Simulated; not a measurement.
**Mg8BrO8 (slab): density, localisation and related maps**

Input

```
crystal:
  lattice:
    - [5.9506164676, 0.0, 0.0]
    - [0.0, 5.9506164676, 0.0]
    - [0.0, 0.0, 26.6955818847]
  atoms:
    - { symbol: Mg, position: [0.25, 0.25, 0.2996750561] }
    - { symbol: Mg, position: [0.25, 0.75, 0.2996750561] }
    - { symbol: Mg, position: [0.75, 0.25, 0.2996750561] }
    - { symbol: Mg, position: [0.75, 0.75, 0.2996750561] }
    - { symbol: O, position: [0.5, 0.5, 0.2996750561] }
    - { symbol: O, position: [0.5, 0.0, 0.2996750561] }
    - { symbol: O, position: [0.0, 0.5, 0.2996750561] }
    - { symbol: O, position: [0.0, 0.0, 0.2996750561] }
    - { symbol: Mg, position: [0.5, 0.5, 0.3784843751] }
    - { symbol: Mg, position: [0.5, 0.0, 0.3784843751] }
    - { symbol: Mg, position: [0.0, 0.5, 0.3784843751] }
    - { symbol: Mg, position: [0.0, 0.0, 0.3784843751] }
    - { symbol: O, position: [0.75, 0.75, 0.3784843751] }
    - { symbol: O, position: [0.75, 0.25, 0.3784843751] }
    - { symbol: O, position: [0.25, 0.75, 0.3784843751] }
    - { symbol: O, position: [0.25, 0.25, 0.3784843751] }
    - { symbol: Mg, position: [0.75, 0.75, 0.4576253868] }
    - { symbol: Mg, position: [0.75, 0.25, 0.4576253868] }
    - { symbol: Mg, position: [0.25, 0.75, 0.4576253868] }
    - { symbol: Mg, position: [0.25, 0.25, 0.4576253868] }
    - { symbol: O, position: [0.0, 0.0, 0.4574064274] }
    - { symbol: O, position: [0.0, 0.5, 0.4574064274] }
    - { symbol: O, position: [0.5, 0.0, 0.4574064274] }
    - { symbol: O, position: [0.5, 0.5, 0.4574064274] }
    - { symbol: Mg, position: [0.0, 0.0, 0.5359301417] }
    - { symbol: Mg, position: [0.0, 0.5, 0.5359301417] }
    - { symbol: Mg, position: [0.5, 0.0, 0.5359301417] }
    - { symbol: Mg, position: [0.5, 0.5, 0.5359301417] }
    - { symbol: O, position: [0.25, 0.25, 0.5378156208] }
    - { symbol: O, position: [0.25, 0.75, 0.5378156208] }
    - { symbol: O, position: [0.75, 0.25, 0.5378156208] }
    - { symbol: O, position: [0.75, 0.75, 0.5378156208] }
    - { symbol: Br, position: [0.75, 0.75, 0.6262197624] }
    - { symbol: Br, position: [0.75, 0.75, 0.7155229291] }
basis:
  ecutwfc: 420
kpoints:
  mp_grid: { grid: [3, 3, 1] }
hamiltonian:
  xc: pbe
  dispersion: d3bj
scf:
  occupations: { method: gaussian, width: 0.05 }
output:
  forces: true
  eigenvalues: true
  write_density: true
  write_potential: true
  elf: true
  volumetric_format: npy
relax:
  adjacent_minimum: "off"
  f_tol: 0.04
  max_steps: 100
  constraints: [{ sites: [0, 1, 2, 3, 4, 5, 6, 7, 8, 9, 10, 11, 12, 13, 14, 15] }]
efield:
  axis: 3
  dipole_correction: true
  ramp_width: 0.04
```

Launched as:

```sh
dft run input.yaml --threads 4 --pin off --max-ram 10240MiB --backend cpu --events-out ev --progress --plain --runs-dir out
```

The fields are those of the run's last geometry, not of the input's.

Relaxed with some atoms held in place (force components of up to 0.5 eV/Å remain on those).

These are results of an electronic-structure code, DFT PBE+D3(BJ), scalar-relativistic, plane waves, PAW, not measurements.

In a PAW calculation such maps are meaningful between the atoms, not at the nuclei.

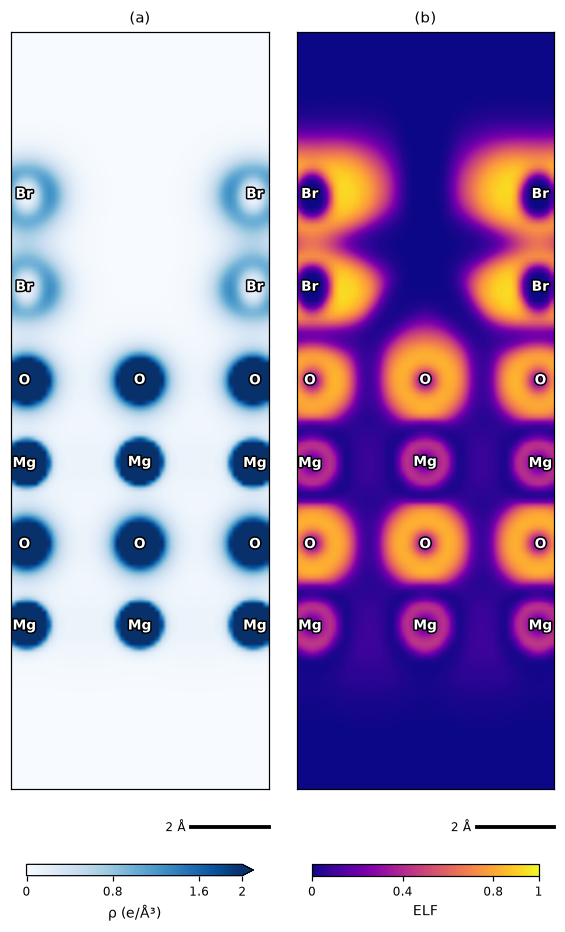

Figure 1. (a) valence electron density; (b) ELF on the (010) plane of the calculation cell, a cut from vacuum to vacuum.

> Interpret the plot.

The plane passes through Mg, O and Br nuclei. Mg–O (2.10 Å): ρ at the midpoint is about 0.34 e/Å³; the ELF peaks at about 0.85 in the valence shell of O, 0.7 Å from its nucleus, and is about 0.30 at the midpoint; a closed-shell, largely ionic contact. Br–Br (2.39 Å): the density is about 0.62 e/Å³ at the midpoint; the ELF peaks at about 0.75 between the atoms. The density dies away to nearly zero in the vacuum. The ELF also peaks beside Br, away from the bonds: lone-pair regions.

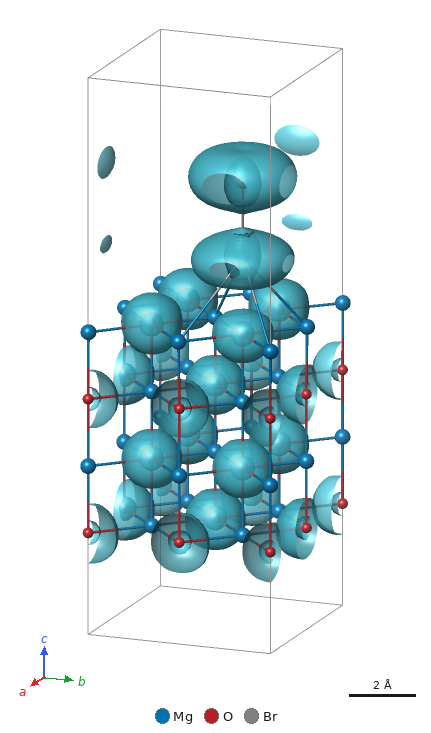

Figure 2. Isosurface of the ELF at 0.7 (cyan), seen slightly off an axis. Only the valence region is drawn (cores and ρ < 0.01 e/Å³ removed). Sticks mark near contacts.

> Describe the localisation domains.

The surface consists of two regions wrapped around Br (the valence shell of each) and 16 regions wrapped around O (the valence shell of each), counted in one cell of 34 atoms. Counts are for one cell; the picture repeats the cell along the surface. Profiles from the grid: Mg–O (2.08 Å): the ELF peaks at about 0.85 in the valence shell of O, 0.6 Å from its nucleus, and is about 0.35 at the midpoint: an ionic contact with no shared pair.

> Does the calculation give a band gap?

It is gapped, with a Kohn–Sham gap of 2.5 eV on the k-point mesh (the band edges may lie off the mesh, which would make the gap smaller).

The PBE+D3(BJ) relaxation behind this (34 atoms in its input) took 52 s of wall time on 4 threads of AMD EPYC 7R43 (Zen 3), with a peak memory of 2.2 GiB. The host was shared, and the program was a development build.
